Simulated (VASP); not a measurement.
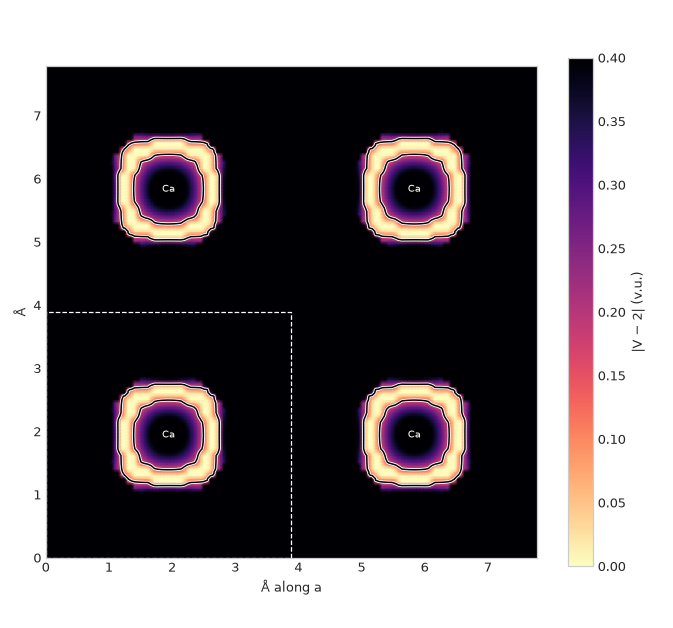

Bond-valence mismatch |V − 2| for Ca2+ in CaFeO₂ (P4/mmm, No. 123) on the section z = 0.500 (parallel to a and b; the dashed line is one cell); the black line is the 0.15 v.u. contour, and values above the scale's top are cut off.

At each point the valence sum V of a Ca2+ ion is computed from the anions within 5 Å (s = exp((R0 − d)/b), R0 fitted to published crystal structures with b = 0.37 Å; R0: Ca2+–O 1.950 Å). Points too close to the other cations are excluded (2.4 Å from Fe). The other Ca2+ ions are ignored. This is an empirical screen for pathways, not an energy calculation.

Source of the atomic positions: an entry of the Crystallography Open Database, as set up for an electronic-structure calculation.

```cif
data_structure
_symmetry_space_group_name_H-M 'P4/mmm'
_symmetry_Int_Tables_number 123
_cell_length_a 3.8908
_cell_length_b 3.8908
_cell_length_c 3.3543
_cell_angle_alpha 90.000
_cell_angle_beta 90.000
_cell_angle_gamma 90.000
_cell_volume 50.78
loop_
_atom_site_label
_atom_site_type_symbol
_atom_site_symmetry_multiplicity
_atom_site_Wyckoff_symbol
_atom_site_fract_x
_atom_site_fract_y
_atom_site_fract_z
_atom_site_occupancy
Fe1 Fe 1 a 0.00000 0.00000 0.00000 1
Ca1 Ca 1 d 0.50000 0.50000 0.50000 1
O1 O 2 f 0.00000 0.50000 0.00000 1
```

Question: In the whole crystal, how are the regions below 0.15 v.u. connected (counting the regions that come within 0.6 Å of a Ca site)?

Answer: No path at this level: the regions are isolated pockets that do not connect across cells.

Question: At which mismatch do paths open?

Answer: No path opens below 1.4 v.u. These are grid estimates, good to about 0.1 v.u.

Question: What is the valence sum at the Ca sites themselves?

Answer: 1.51 v.u., against the formal 2.

Run time: the PBE single point behind this (4 atoms in its input) took 2.3 min on one MPI rank of Intel Xeon Platinum 8488C (Sapphire Rapids). The command was `mpirun -np 1 vasp_std > vasp.out`. The host was shared with other jobs.
